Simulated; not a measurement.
```
In Ga N
1.0
     6.97147    0.00000    0.00000
    -3.48573    6.03747    0.00000
     0.00000    0.00000    5.66810
In Ga N
6 2 8
Cartesian
  -1.7121 5.0135 2.8288
  1.7121 5.0135 2.8288
  0.0000 2.0480 2.8288
  3.4857 3.9894 5.6629
  1.7736 1.0240 5.6629
  5.1978 1.0240 5.6629
  3.4858 2.0125 2.8305
  0.0000 4.0250 5.6646
  -1.6352 4.9691 5.0206
  1.6352 4.9691 5.0206
  0.0000 2.1368 5.0206
  3.4858 2.0125 4.7956
  0.0000 4.0250 1.9616
  3.4857 3.9007 2.1866
  1.8505 1.0684 2.1866
  5.1210 1.0684 2.1866
```

Space group P6₃mc; a cell that goes back to a database of computed crystals (as listed there, or changed since), not necessarily the ambient phase; computed pressure about −5 GPa in this cell.

The calculation used DFT, r2SCAN, plane-wave PAW, default files, scalar-relativistic, frozen cores.

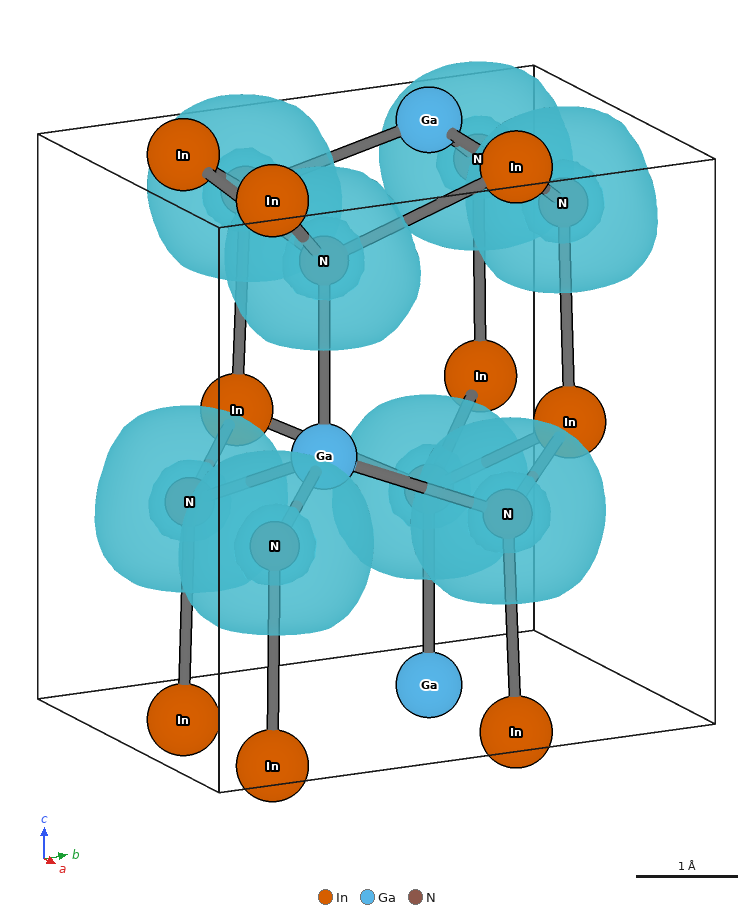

In₃GaN₄. Isosurface of the electron localisation function at 0.65 (cyan), seen slightly off an axis. Core shells and regions of very low density are left out. Sticks mark near contacts.

Core electrons are frozen (PAW), and the valence fields are smoothed inside the atomic spheres.

### Describe the localisation domains.

The surface consists of eight regions wrapped around N (the valence shell of each), counted in one cell of 16 atoms. Regions shared between cells count once.

Values along some short contacts:
Ga–N (1.97 Å): the ELF peaks at about 0.85 in the valence shell of N, 0.7 Å from its nucleus, and is about 0.45 at the midpoint. In–N (2.16 Å): the ELF peaks at about 0.85 in the valence shell of N, 0.7 Å from its nucleus, and is about 0.25 at the midpoint (no shared electron pair shows on this line).

Run time: the run behind this (16 atoms in its input) took 40 s of wall time on one thread of AMD EPYC 9R45 (Zen 5), with a peak memory of 1.2 GiB. Launch command: `dft run input.yaml --threads 1 --pin off --max-ram 3072MiB --backend cpu --events-out ev --progress --plain --runs-dir out`. The host was shared, so the time is rough. The program was a development build.
